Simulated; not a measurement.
## Energy of GaN along a strain of the cell

System: GaN (R-3m, 2 atoms in the cell).
Method: DFT, PBE, PAW with the program's default frozen-core files, scalar-relativistic, no spin polarisation.

The 5 runs differ only in the geometry, by a strain of the cell at fixed fractional positions. Against run 3, the strain is εxx = 0.01 η, εxy = η, εxz = η, εyy = 0.01 η, εyz = η and εzz = 0.01 η. The structure derives from an entry of the Crystallography Open Database.

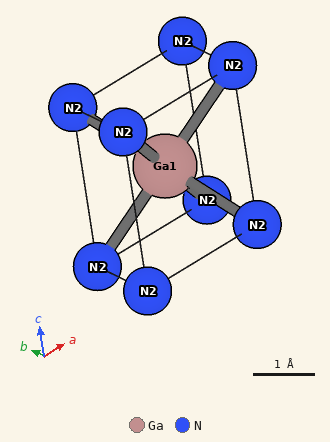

Figure 1. The structure of run 3 (ball-and-stick view of the cell of the calculation, seen slightly off an axis; atoms are numbered from 1 in the order of the input).

**Input of run 3**
```yaml
crystal:
  lattice:
    - [-0.019925, 1.9825375, 1.9825375]
    - [1.9825375, -0.019925, 1.9825375]
    - [1.9825375, 1.9825375, -0.019925]
  atoms:
    - { symbol: Ga, position: [0.5, 0.5, 0.5] }
    - { symbol: "N", position: [0.0, 0.0, 0.0] }
kpoints:
  mp_grid: { grid: [13, 13, 13] }
scf:
  occupations: { method: fermi_dirac, width: 0.02 }
hamiltonian:
  xc: pbe
  pseudopotentials: { kind: paw }
output:
  forces: true
  stress: true
  eigenvalues: true
  efg: { contact_densities: true }
```

Command:
```bash
dft run input.yaml --threads 1 --pin off --max-ram 3072MiB --backend cpu --events-out ev --progress --plain --runs-dir out
```

Lattice vectors (Å) and fractional positions of run 3:
```
  -0.019925    1.982538    1.982538
   1.982538   -0.019925    1.982538
   1.982538    1.982538   -0.019925
Ga  0.500000  0.500000  0.500000
N   0.000000  0.000000  0.000000
```

Run 4 differs from it as follows:
```diff
-    - [-0.019925, 1.9825375, 1.9825375]
-    - [1.9825375, -0.019925, 1.9825375]
-    - [1.9825375, 1.9825375, -0.019925]
+    - [0.03985, 2.012425, 2.012425]
+    - [2.012425, 0.03985, 2.012425]
+    - [2.012425, 2.012425, 0.03985]
```

**Results, with one run withheld**

| run | strain parameter η (%) | free energy per atom, from the lowest run given (meV) | pressure (GPa) | gap on the mesh (eV) |
| --- | --- | --- | --- | --- |
| 1 | −1.0051 | 17.48 | 69.45 | 1.75 |
| 2 | −0.5025 | 6.60 | 69.26 | 1.82 |
| 3 | 0.0000 | 0.00 | 69.15 | 1.88 |
| 4 | 1.5076 | ? | ? | ? |
| 5 | 2.0102 | 18.07 | 69.46 | 1.72 |

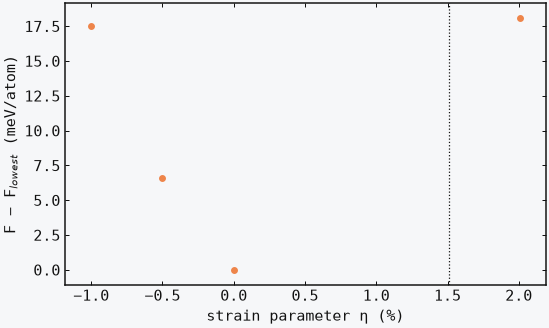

Figure 2. Free energy per atom of the runs given; the dotted line marks run 4.

Estimate the energy of run 4 from the others.

A quadratic polynomial in the coordinate, fitted to the 4 runs given, misses them by at most 0.05 meV per atom. With x = η − 0.1257, it reads F = −0.91436 − 6.3991 x + 8.7408 x² (meV per atom). At run 4 it gives 6.93 meV per atom, and the run itself gives 6.79. The fit has its minimum at η = 0.4917 %. The gap on the mesh lies between 1.72 eV (run 5) and 1.88 eV (run 3); run 4 has 1.80 eV. These are gaps of this functional on this mesh, which can miss the band edges; they aren't the measured gap.

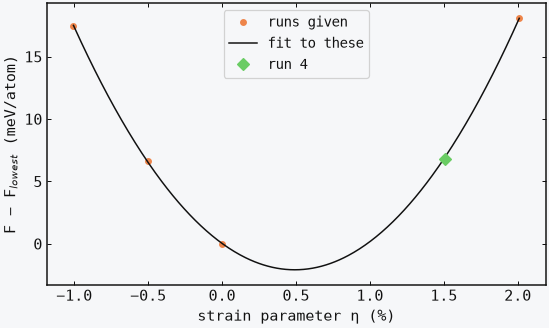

Figure 3. The fit and the withheld run.

**Output, shortened to warnings, some set-up lines, iterations and results (run 4)**
```
Basis set: ecut = 420 eV, 325 PW (Γ), exchange–correlation on 40×40×40 points (8 copies of the dense FFT grid, shifted against one another)
Symmetry: 12 space group operations
k-points: 231 of 2197
Initial density: superposition of atomic densities (neutral atoms: chi_scale 0, normalization atom), corrected by the library's trained network
[...]
SCF iter   1: F=—  HF=-4166.299840 eV  |F-HF|=—  |Δ(HF+E_count)|=         —  Δρ=3.33e-3  dr2=1.25e-3  ethr=1.77e-3  ⟨swp⟩=4.7  Hψ=15529  notcnv=0
SCF iter   2: F=—  HF=-4166.299481 eV  |F-HF|=—  |Δ(HF+E_count)|=   3.59e-4  Δρ=1.17e-3  dr2=7.31e-5  ethr=6.95e-6  ⟨swp⟩=2.6  Hψ=7480  notcnv=0
SCF iter   3: F=—  HF=-4166.299508 eV  |F-HF|=—  |Δ(HF+E_count)|=   2.74e-5  Δρ=5.42e-4  dr2=1.52e-5  ethr=4.06e-7  ⟨swp⟩=2.1  Hψ=5016  notcnv=0
SCF iter   4: F=—  HF=-4166.299523 eV  |F-HF|=—  |Δ(HF+E_count)|=   1.44e-5  Δρ=8.87e-5  dr2=9.55e-7  ethr=8.44e-8  ⟨swp⟩=3.0  Hψ=5207  notcnv=0
SCF iter   5: F=-4166.299522 eV  HF=-4166.299522 eV  |F-HF|=2.35e-9  |Δ(HF+E_count)|=   4.60e-7  Δρ=2.87e-5  dr2=5.79e-8  ethr=5.30e-9  ⟨swp⟩=2.0  Hψ=4899  notcnv=0
SCF iter   6: F=-4166.299522 eV  HF=-4166.299522 eV  |F-HF|=1.19e-10  |Δ(HF+E_count)|=   1.77e-8  Δρ=3.33e-6  dr2=1.18e-9  ethr=3.22e-10  ⟨swp⟩=2.1  Hψ=10666  notcnv=0
SCF 1 converged in 6 iterations: F = -4166.299522 eV  dr2 = 1.18e-9
SCF converged after 6 iterations
Free energy (F): -4166.299522 eV
Harris-Foulkes:  -4166.299522 eV  (|F-HF|=1.19e-10)
Internal energy: -4166.299522 eV  (E = F + TS)
E sigma→0 (E₀):  -4166.299522 eV
Fermi energy:    17.612404 eV
--- Per-component energies (eV) ---
  E_band       = 103.195805
  E_kinetic    = 257.532582
  E_local      = -1515.565057  (includes V_loc(G=0)·N_el)
  E_nonlocal   = 478.806635
  E_hartree    = 732.214487
  E_xc         = -131.696523
  E_vxc        = -138.268399  (∫ρ·V_xc dr)
  E_paw        = -2124.410553  (= ΣΔE_a)
  E_vpaw       = -443.737558  (= ΣTr[D̂ρ^β])
  E_aug_tail   = 0.000048  (compensation charges beyond the density's cutoff)
  E_ewald      = -1863.181140
  E_smearing   = -0.000000  (= −TS)
  E_closure    = -0.000000  (closes the sum)
  Σ components = -4166.299522   (vs F -4166.299522, Δ=0.00e0)
--- Forces (eV/Å), atoms counted from 1 ---
  atom   1  Ga    -0.00000000    -0.00000000     0.00000000
  atom   2  N      0.00000000     0.00000000    -0.00000000
  max |Σ_I F_I| component: 1.16e-29 eV/Å
--- Stress (GPa, compression-positive) ---
       69.261794      -5.454135      -5.454135
       -5.454135      69.261794      -5.454135
       -5.454135      -5.454135      69.261794
  P = ⅓ Tr σ = 69.2618 GPa (692.618 kbar)
--- PAW observables at the nuclei: V_zz in 10²¹ V/m², potentials from the cell's mean, atoms counted from 1 ---
  atom   1  Ga V_zz =    -0.637236   η = 0.0000   by run symmetry: allowed
            electrostatic potential = -4141.824526 V   contact ρ = 187389.189604 e/Å³
  atom   2  N  V_zz =    +0.973477   η = 0.0000   by run symmetry: allowed
            electrostatic potential = -526.098330 V   contact ρ = 1413.822186 e/Å³
```

Time and hardware: 5 timed runs behind this (inputs of 2 atoms) needed 4.1 to 4.5 s of wall time each (median 4.1 s), on one thread of Arm Neoverse V1. The hosts were shared with other jobs. The program was a development build.
